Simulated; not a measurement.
Geometry relaxation, with input and output: SrTiO3 (part 2 of 3)

The same run, continued: SrTiO3 (slab, 20 atoms in the cell); DFT PBE+D3(BJ), scalar-relativistic, plane waves, PAW, no spin polarisation; cutoff 420 eV, 5×5×1 k-mesh, Gaussian smearing of 0.05 eV. The structure derives from an entry of the Crystallography Open Database. The input holds or restrains some coordinates.

Geometry of the input (Å; fractional positions):
```
5.5293  0.0000  0.0000
0.0000  5.5293  0.0000
0.0000  0.0000  22.8647
Sr 0.0000  0.5000  0.3718
Sr 0.5000  0.0000  0.3718
O  0.5000  0.5000  0.3718
O  0.0000  0.0000  0.3718
Ti 0.5000  0.5000  0.4573
Ti 0.0000  0.0000  0.4573
O  0.2500  0.7500  0.4573
O  0.7500  0.2500  0.4573
O  0.2500  0.2500  0.4573
O  0.7500  0.7500  0.4573
Sr 0.0000  0.5000  0.5427
Sr 0.5000  0.0000  0.5427
O  0.5000  0.5000  0.5427
O  0.0000  0.0000  0.5427
Ti 0.5000  0.5000  0.6282
Ti 0.0000  0.0000  0.6282
O  0.2500  0.7500  0.6282
O  0.7500  0.2500  0.6282
O  0.2500  0.2500  0.6282
O  0.7500  0.7500  0.6282
```

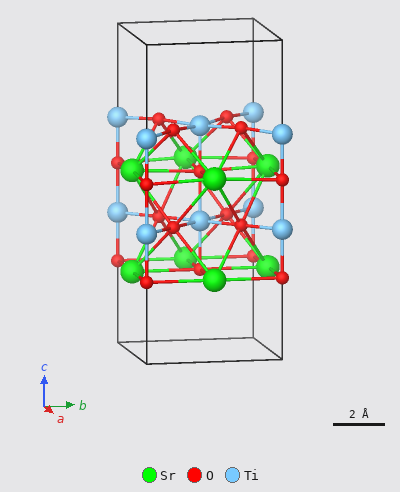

Fig. 1: The geometry at step 5 of the log (ball-and-stick view of the cell of the calculation, with the vacuum cut short, seen slightly off an axis).

Output, continued:
```
SCF iter   1: F=—  HF=-31017.818074 eV  |F-HF|=—  |Δ(HF+E_count)|=         —  Δρ=7.60e-3  dr2=1.30e0  ethr=8.14e-4  p=-0.749 e·Å  D=-1.94e-1 V/Å  ΔV_dip=4.43 eV  dr2_dipole=3.10e-1  V_vac-E_F(+/−)=5.42/0.99 eV  ⟨swp⟩=1.0  Hψ=2014  notcnv=0  defer=82
efield: sawtooth ramp at fractional position 0.9500 (handed on by an earlier solve), width 0.1000; the density the first Hamiltonian is built on has a dipole p = -0.749 e·Å; the dipole correction subtracts the counter field D = -1.94e-1 V/Å, which shifts the + side's vacuum level by +4.43 eV against the − side's; the planar-averaged density in the ramp window peaks in size at 4.0e-6 e/Å³
preconditioner: auto → LDOS  [metal: Δε(μ)=0.026 eV  Ē_g=11.368 eV  σ=0.050 eV  W_gap=0.29  n_scr=110 (ndim 8)  ℏωp=15.4 eV  f_vac=0.606  D(μ)=1.68/eV (n_scr^D=4)  β→1.0]
SCF iter   2: F=—  HF=-31018.586133 eV  |F-HF|=—  |Δ(HF+E_count)|=   7.68e-1  Δρ=2.47e-2  dr2=7.27e0  ethr=8.14e-4  p=-0.588 e·Å  D=-1.52e-1 V/Å  ΔV_dip=3.48 eV  dr2_dipole=5.86e-2  V_vac-E_F(+/−)=4.58/1.10 eV  ⟨swp⟩=5.0  Hψ=2014  notcnv=0  defer=88  recentre
preconditioner: auto → Resta (q_TF=auto, 2.134 Å⁻¹)  ε∞=3.0  [insulator: Δε(μ)=0.528 eV  Ē_g=10.930 eV  σ=0.050 eV  W_gap=1.00  n_scr=110 (ndim 8)  ℏωp=15.4 eV  f_vac=0.608  D(μ)=0.00/eV (n_scr^D=0)  ε∞_Penn≈3.0  vacuum switching on, ρ_ref=8.7e-3 e/Å³  β→0.5]
SCF iter   3: F=—  HF=-31017.605924 eV  |F-HF|=—  |Δ(HF+E_count)|=   9.80e-1  Δρ=4.90e-3  dr2=2.24e-1  ethr=8.14e-4  p=-0.604 e·Å  D=-1.56e-1 V/Å  ΔV_dip=3.58 eV  dr2_dipole=7.62e-3  V_vac-E_F(+/−)=5.03/1.46 eV  ⟨swp⟩=4.2  Hψ=1244  notcnv=0  defer=88
SCF iter   4: F=—  HF=-31017.560630 eV  |F-HF|=—  |Δ(HF+E_count)|=   4.53e-2  Δρ=1.46e-3  dr2=1.45e-2  ethr=1.40e-4  p=-0.592 e·Å  D=-1.53e-1 V/Å  ΔV_dip=3.50 eV  dr2_dipole=1.84e-3  V_vac-E_F(+/−)=4.91/1.41 eV  ⟨swp⟩=3.0  Hψ=806  notcnv=0  defer=88
SCF iter   5: F=—  HF=-31017.559190 eV  |F-HF|=—  |Δ(HF+E_count)|=   1.44e-3  Δρ=8.31e-4  dr2=6.12e-3  ethr=9.08e-6  p=-0.571 e·Å  D=-1.48e-1 V/Å  ΔV_dip=3.38 eV  dr2_dipole=3.98e-5  V_vac-E_F(+/−)=4.80/1.42 eV  ⟨swp⟩=3.0  Hψ=1070  notcnv=0  defer=88
SCF iter   6: F=—  HF=-31017.558592 eV  |F-HF|=—  |Δ(HF+E_count)|=   5.98e-4  Δρ=3.71e-4  dr2=1.36e-3  ethr=3.83e-6  p=-0.569 e·Å  D=-1.47e-1 V/Å  ΔV_dip=3.37 eV  dr2_dipole=5.88e-6  V_vac-E_F(+/−)=4.79/1.43 eV  ⟨swp⟩=2.3  Hψ=764  notcnv=0  defer=87
SCF iter   7: F=—  HF=-31017.558525 eV  |F-HF|=—  |Δ(HF+E_count)|=   6.66e-5  Δρ=1.12e-4  dr2=1.06e-4  ethr=8.52e-7  p=-0.567 e·Å  D=-1.47e-1 V/Å  ΔV_dip=3.35 eV  dr2_dipole=1.26e-7  V_vac-E_F(+/−)=4.79/1.43 eV  ⟨swp⟩=2.0  Hψ=744  notcnv=0  defer=87
SCF iter   8: F=—  HF=-31017.558511 eV  |F-HF|=—  |Δ(HF+E_count)|=   1.39e-5  Δρ=7.52e-5  dr2=4.52e-5  ethr=6.65e-8  p=-0.566 e·Å  D=-1.47e-1 V/Å  ΔV_dip=3.35 eV  dr2_dipole=6.14e-7  V_vac-E_F(+/−)=4.79/1.43 eV  ⟨swp⟩=2.0  Hψ=791  notcnv=0  defer=87
SCF iter   9: F=—  HF=-31017.557317 eV  |F-HF|=—  |Δ(HF+E_count)|=   1.19e-3  Δρ=1.62e-5  dr2=1.67e-6  ethr=2.82e-8  p=-0.566 e·Å  D=-1.47e-1 V/Å  ΔV_dip=3.35 eV  dr2_dipole=2.16e-7  V_vac-E_F(+/−)=4.78/1.43 eV  ⟨swp⟩=2.2  Hψ=964  notcnv=0  defer=87
SCF iter  10: F=—  HF=-31017.557318 eV  |F-HF|=—  |Δ(HF+E_count)|=   5.97e-7  Δρ=8.40e-6  dr2=4.63e-7  ethr=1.05e-9  p=-0.566 e·Å  D=-1.46e-1 V/Å  ΔV_dip=3.35 eV  dr2_dipole=4.57e-8  V_vac-E_F(+/−)=4.78/1.43 eV  ⟨swp⟩=2.7  Hψ=863  notcnv=0  defer=87
SCF iter  11: F=—  HF=-31017.557318 eV  |F-HF|=—  |Δ(HF+E_count)|=   2.25e-7  Δρ=4.13e-6  dr2=1.17e-7  ethr=2.90e-10  p=-0.566 e·Å  D=-1.46e-1 V/Å  ΔV_dip=3.35 eV  dr2_dipole=1.71e-11  V_vac-E_F(+/−)=4.78/1.43 eV  ⟨swp⟩=2.0  Hψ=850  notcnv=0  defer=87
iter 12 did not close the SCF: its close was put off until two iterations running show no level that it waits for move by more than its bar (scf_convergence_deferred on its scf_iter line)
SCF iter  12: F=-31017.557318 eV  HF=-31017.557318 eV  |F-HF|=7.38e-9  |Δ(HF+E_count)|=   1.77e-8  Δρ=1.29e-6  dr2=1.23e-8  ethr=6.25e-11  p=-0.566 e·Å  D=-1.46e-1 V/Å  ΔV_dip=3.35 eV  dr2_dipole=1.08e-9  V_vac-E_F(+/−)=4.78/1.43 eV  ⟨swp⟩=21.3  Hψ=5695  notcnv=0
iter 13 did not close the SCF: its close was put off until two iterations running show no level that it waits for move by more than its bar (scf_convergence_deferred on its scf_iter line)
SCF iter  13: F=-31017.557318 eV  HF=-31017.557318 eV  |F-HF|=7.02e-10  |Δ(HF+E_count)|=  3.60e-10  Δρ=4.37e-7  dr2=1.53e-9  ethr=7.67e-12  p=-0.566 e·Å  D=-1.46e-1 V/Å  ΔV_dip=3.35 eV  dr2_dipole=9.57e-11  V_vac-E_F(+/−)=4.78/1.43 eV  ⟨swp⟩=8.8  Hψ=4144  notcnv=0
SCF iter  14: F=-31017.557318 eV  HF=-31017.557318 eV  |F-HF|=1.16e-10  |Δ(HF+E_count)|=  1.13e-10  Δρ=1.48e-7  dr2=1.50e-10  ethr=1.00e-12  p=-0.566 e·Å  D=-1.46e-1 V/Å  ΔV_dip=3.35 eV  dr2_dipole=9.19e-15  V_vac-E_F(+/−)=4.78/1.43 eV  ⟨swp⟩=7.8  Hψ=3670  notcnv=0
SCF 4 converged in 14 iterations: F = -31017.557318 eV  dr2 = 1.50e-10
relax step   4: F+E_penalty+E_count = -31017.55731814 eV  Δ(F+E_penalty+E_count) = -1.342e-1 eV  max|allowed force component| = 1.121e-1 eV/Å  Δτ_max = 0.0476 Å  (14 SCF iters, accepted)
SCF iter   1: F=—  HF=-31017.560443 eV  |F-HF|=—  |Δ(HF+E_count)|=         —  Δρ=3.40e-4  dr2=2.68e-3  ethr=5.31e-5  p=-0.566 e·Å  D=-1.46e-1 V/Å  ΔV_dip=3.35 eV  dr2_dipole=4.46e-4  V_vac-E_F(+/−)=4.78/1.43 eV  ⟨swp⟩=2.0  Hψ=793  notcnv=0  defer=34
efield: sawtooth ramp at fractional position 0.9500 (handed on by an earlier solve), width 0.1000; the density the first Hamiltonian is built on has a dipole p = -0.566 e·Å; the dipole correction subtracts the counter field D = -1.46e-1 V/Å, which shifts the + side's vacuum level by +3.35 eV against the − side's; the planar-averaged density in the ramp window peaks in size at 1.8e-6 e/Å³
preconditioner: auto → Resta (q_TF=auto, 2.134 Å⁻¹)  ε∞=2.8  [insulator: Δε(μ)=0.961 eV  Ē_g=11.359 eV  σ=0.050 eV  W_gap=1.00  n_scr=110 (ndim 8)  ℏωp=15.4 eV  f_vac=0.607  D(μ)=0.00/eV (n_scr^D=0)  ε∞_Penn≈2.8  vacuum switching on, ρ_ref=9.4e-3 e/Å³]
SCF iter   2: F=—  HF=-31017.559838 eV  |F-HF|=—  |Δ(HF+E_count)|=   6.05e-4  Δρ=2.42e-4  dr2=5.27e-4  ethr=1.67e-6  p=-0.576 e·Å  D=-1.49e-1 V/Å  ΔV_dip=3.41 eV  dr2_dipole=3.34e-6  V_vac-E_F(+/−)=4.82/1.41 eV  ⟨swp⟩=2.0  Hψ=891  notcnv=0  defer=35
SCF iter   3: F=—  HF=-31017.559745 eV  |F-HF|=—  |Δ(HF+E_count)|=   9.37e-5  Δρ=1.60e-4  dr2=2.34e-4  ethr=3.29e-7  p=-0.576 e·Å  D=-1.49e-1 V/Å  ΔV_dip=3.41 eV  dr2_dipole=7.12e-6  V_vac-E_F(+/−)=4.82/1.41 eV  ⟨swp⟩=2.0  Hψ=916  notcnv=0  defer=35
SCF iter   4: F=—  HF=-31017.559712 eV  |F-HF|=—  |Δ(HF+E_count)|=   3.29e-5  Δρ=4.54e-5  dr2=1.43e-5  ethr=1.47e-7  p=-0.577 e·Å  D=-1.49e-1 V/Å  ΔV_dip=3.41 eV  dr2_dipole=2.90e-8  V_vac-E_F(+/−)=4.83/1.41 eV  ⟨swp⟩=2.0  Hψ=815  notcnv=0  defer=35
SCF iter   5: F=—  HF=-31017.558489 eV  |F-HF|=—  |Δ(HF+E_count)|=   1.22e-3  Δρ=1.77e-5  dr2=1.87e-6  ethr=8.93e-9  p=-0.577 e·Å  D=-1.49e-1 V/Å  ΔV_dip=3.41 eV  dr2_dipole=2.64e-8  V_vac-E_F(+/−)=4.83/1.41 eV  ⟨swp⟩=2.7  Hψ=1001  notcnv=0  defer=35
SCF iter   6: F=—  HF=-31017.558489 eV  |F-HF|=—  |Δ(HF+E_count)|=   4.14e-9  Δρ=9.08e-6  dr2=3.06e-7  ethr=1.17e-9  p=-0.577 e·Å  D=-1.49e-1 V/Å  ΔV_dip=3.41 eV  dr2_dipole=2.61e-10  V_vac-E_F(+/−)=4.83/1.41 eV  ⟨swp⟩=2.7  Hψ=845  notcnv=0  defer=35
iter 7 did not close the SCF: its close was put off until two iterations running show no level that it waits for move by more than its bar (scf_convergence_deferred on its scf_iter line)
SCF iter   7: F=-31017.558489 eV  HF=-31017.558489 eV  |F-HF|=4.63e-9  |Δ(HF+E_count)|=   9.22e-8  Δρ=2.04e-6  dr2=1.90e-8  ethr=6.25e-11  p=-0.577 e·Å  D=-1.49e-1 V/Å  ΔV_dip=3.41 eV  dr2_dipole=6.95e-10  V_vac-E_F(+/−)=4.83/1.41 eV  ⟨swp⟩=17.2  Hψ=5462  notcnv=0
iter 8 did not close the SCF: its close was put off until two iterations running show no level that it waits for move by more than its bar (scf_convergence_deferred on its scf_iter line)
SCF iter   8: F=-31017.558489 eV  HF=-31017.558489 eV  |F-HF|=1.39e-9  |Δ(HF+E_count)|=   8.74e-9  Δρ=8.57e-7  dr2=4.30e-9  ethr=1.19e-11  p=-0.577 e·Å  D=-1.49e-1 V/Å  ΔV_dip=3.41 eV  dr2_dipole=1.26e-10  V_vac-E_F(+/−)=4.83/1.41 eV  ⟨swp⟩=9.0  Hψ=4203  notcnv=0
SCF iter   9: F=-31017.558489 eV  HF=-31017.558489 eV  |F-HF|=1.02e-10  |Δ(HF+E_count)|=  6.22e-10  Δρ=4.23e-7  dr2=1.02e-9  ethr=2.69e-12  p=-0.577 e·Å  D=-1.49e-1 V/Å  ΔV_dip=3.41 eV  dr2_dipole=1.57e-12  V_vac-E_F(+/−)=4.83/1.41 eV  ⟨swp⟩=8.0  Hψ=3887  notcnv=0
SCF 5 converged in 9 iterations: F = -31017.558489 eV  dr2 = 1.02e-9
relax step   5: F+E_penalty+E_count = -31017.55848926 eV  Δ(F+E_penalty+E_count) = -1.171e-3 eV  max|allowed force component| = 2.445e-2 eV/Å  Δτ_max = 0.0067 Å  (9 SCF iters, accepted)
```

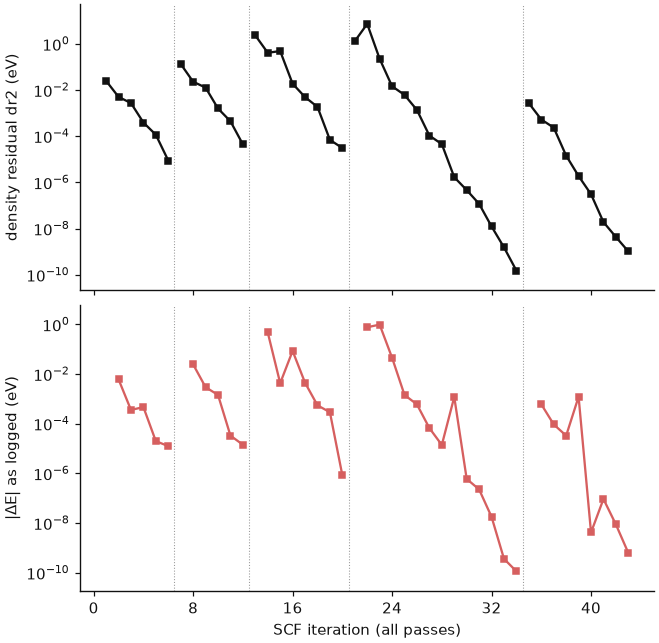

Fig. 2: Convergence of the self-consistent field: density residual dr2 and size of the energy change against the SCF iteration. The dotted lines part the SCF passes of the relaxation: geometry steps, rejected trials and re-solves on a re-selected basis. The 5 passes take 6 to 14 iterations each, 43 in all.

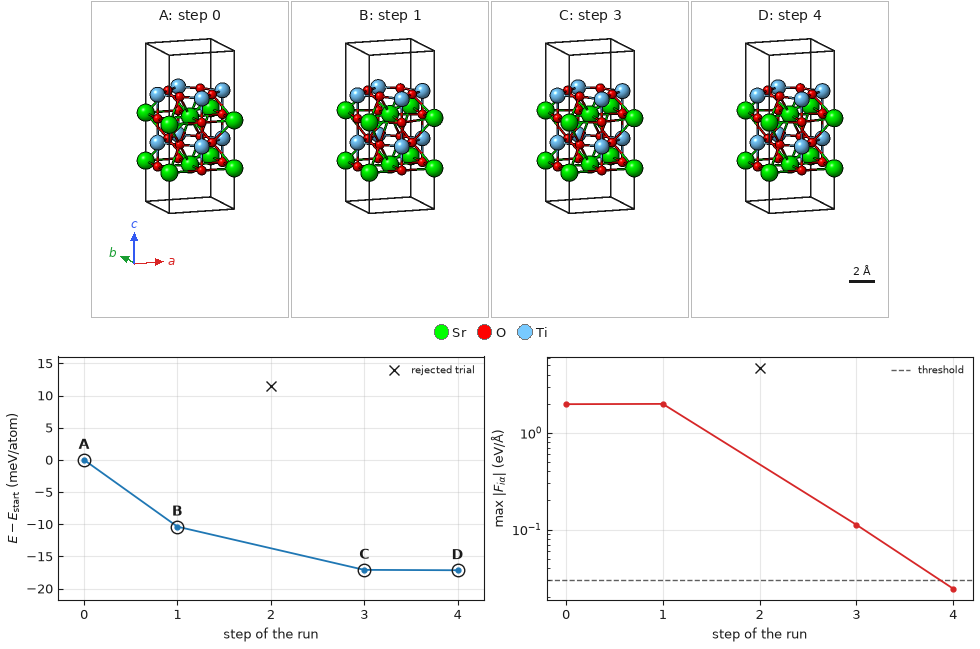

Fig. 3: Frames of the restrained relaxation (ball-and-stick view of the cell of the calculation, with the vacuum cut short (origin shifted), seen slightly off an axis) above the curves, on which the letters mark them (the first geometry is step 0 here and step 1 in the log).

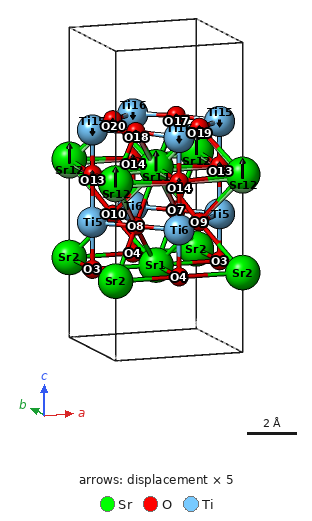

Fig. 4: Start (faint) and end (solid) with the displacements as black arrows, magnified 5 times (ball-and-stick view of the cell of the calculation, with the vacuum cut short (origin shifted), seen slightly off an axis). Over 4 geometry steps the energy falls by 17.1 meV per atom. The largest force component left free by the constraints goes from 2 to 0.024 eV/Å. The line search rejected the trial step at point 2 (counted from 0) and went back. The largest moves, 0.18 Å, are those of Sr11 and Sr12. Largest moves by element: Sr 0.18 Å, Ti 0.07 Å, O 0.04 Å. The cell doesn't change. Among the contacts that change: O10–Sr11 2.765 → 2.892 Å, O13–Ti15 1.955 → 1.843 Å, Sr11–O17 2.765 → 2.658 Å, Ti5–O13 1.955 → 2.000 Å. Among the angles that change: Sr11–O13–Sr11 180.0° → 174.6°, Ti15–O20–Ti16 180.0° → 174.7°, O17–Ti15–O18 180.0° → 174.7°. (Atoms are counted from 1 in the order of the input.)

```
WARN: The output density's exchange-correlation potential varies sharply where the density is thin. Do not read a vacuum level from v_tot or v_xc, or from such a field of the output density. On a cell that repeats whose density bears no net charge and no dipole along the vacuum's axis use v_es (v_loc + v_h of the components); under efield.dipole_correction with no amplitude use v_es + v_field, which holds any external_charges[].barrier, or the levels of the report's work_function block, which leave it out; under a non-zero efield.amplitude the vacuum is tilted and has no level; on a cell that repeats and bears such a dipole with no correction it is tilted too, and efield.dipole_correction with no amplitude gives each side of its ramp a level where efield: is served; in a cell that repeats whose density bears a net charge (total_charge, or a fill off its count) it is curved and has none; of a slab under crystal.periodic whose density bears no net charge use v_es, which has a level on each side, short of where the two are joined; of another it falls or rises all the way out and has none; of a slab beside external_charges read slab_vacuum_level instead, which it has where they leave it neutral. The grid or the basis barely resolves most such structure, and the values can differ between equally converged runs; as a rule a tighter scf.convergence.dr2_threshold does not remove it. Where the density itself ripples (under the LDA too) a higher basis.ecutwfc lessens it. The files hold the spikes' plane waves up to the density's cutoff. Files: v_tot_of_output_density and the like, and their columns of v_z.tsv (output.write_potential); v_xc_of_output_density and the like, and their columns of v_comp_z.tsv (output.write_potential_components). Measured: with its Gaussian average of σ = 0.25 Å subtracted twice, the exchange-correlation potential is over 0.1 eV at 144 of the grid points where the equally averaged density (valence and model cores) is under 1e-3 e/Å³, and 0.243 eV at the most among them, at an averaged density of 3.1e-7 e/Å³. The input density's (outcome.potential() and, of a run that writes arrays, v_tot and v_xc) is over 0.1 eV, so measured, at 94 points of its own thin density, 0.255 eV at the most. See output.write_potential in the manual, Limitations
SCF converged after 9 iterations
Free energy (F): -31017.558489 eV
Harris-Foulkes:  -31017.558489 eV  (|F-HF|=1.02e-10)
Internal energy: -31017.558489 eV  (E = F + TS)
E sigma→0 (E₀):  -31017.558489 eV
Fermi energy:    1.765283 eV
Dipole field:    D = -0.149348 V/Å  (p = -0.576959 e·Å, saw-weighted, corrected)
Work function:   Φ+ = 4.8266 eV   Φ− = 1.4118 eV
Levels:          The Fermi level and band energies are counted from a zero that moves with the ramp; work functions are not
--- Per-component energies (eV) ---
  E_band       = -2324.802699
  E_kinetic    = 4172.010943
  E_local      = -137612.161989  (includes V_loc(G=0)·N_el)
  E_nonlocal   = 1392.529341
  E_hartree    = 66626.099955
  E_xc         = -1978.706432
  E_vxc        = -2278.989900  (∫ρ·V_xc dr)
  E_paw        = -16853.342542  (= ΣΔE_a)
  E_vpaw       = -1255.628043  (= ΣTr[D̂ρ^β])
  E_aug_tail   = 0.029814  (compensation charges beyond the density's cutoff)
  E_efield     = 0.043084  (sawtooth field / dipole correction)
  E_vefield    = 5.204660  (∫n·V_field dr)
  E_ewald      = 53239.651572
  E_disp       = -3.712235  (pairwise vdW)
  E_smearing   = -0.000000  (= −TS)
  E_closure    = -0.000000  (closes the sum)
  Σ components = -31017.558489   (vs F -31017.558489, Δ=0.00e0)
--- Forces (eV/Å), atoms counted from 1 ---
  atom   1  Sr     0.00000000     0.00000000     1.63517290
  atom   2  Sr     0.00000000     0.00000000     1.63517290
  atom   3  O     -0.00000000     0.00000000    -0.80258337
  atom   4  O     -0.00000000     0.00000000    -0.80258337
  atom   5  Ti    -0.00000000     0.00000000    -0.96174544
  atom   6  Ti    -0.00000000     0.00000000    -0.96174544
  atom   7  O      0.00000000    -0.00000000     0.06191673
  atom   8  O      0.00000000    -0.00000000     0.06191673
  atom   9  O      0.00000000    -0.00000000     0.06191673
  atom  10  O      0.00000000    -0.00000000     0.06191673
  atom  11  Sr    -0.00000000     0.00000000    -0.01267548
  atom  12  Sr    -0.00000000     0.00000000    -0.01267548
  atom  13  O     -0.00000000    -0.00000000    -0.01088138
  atom  14  O     -0.00000000    -0.00000000    -0.01088138
  atom  15  Ti    -0.00000000    -0.00000000    -0.02002236
  atom  16  Ti    -0.00000000    -0.00000000    -0.02002236
  atom  17  O      0.00000000    -0.00000000     0.02444831
  atom  18  O      0.00000000    -0.00000000     0.02444831
  atom  19  O      0.00000000    -0.00000000     0.02444831
  atom  20  O      0.00000000    -0.00000000     0.02444831
  max |Σ_I F_I| component: 1.01e-5 eV/Å
--- Band table (eV; the first three rows and the last of 6) ---
```

Cost: a run of the PBE+D3(BJ) relaxation behind this (20 atoms in its input) needed 64 s of wall time on 4 threads of Intel Xeon Platinum 8375C (Ice Lake), with a peak memory of 1.8 GiB. The command was `dft run input.yaml --threads 4 --pin off --max-ram 10240MiB --backend cpu --events-out ev --progress --plain --runs-dir out`. The host was shared, and the program was a development build.
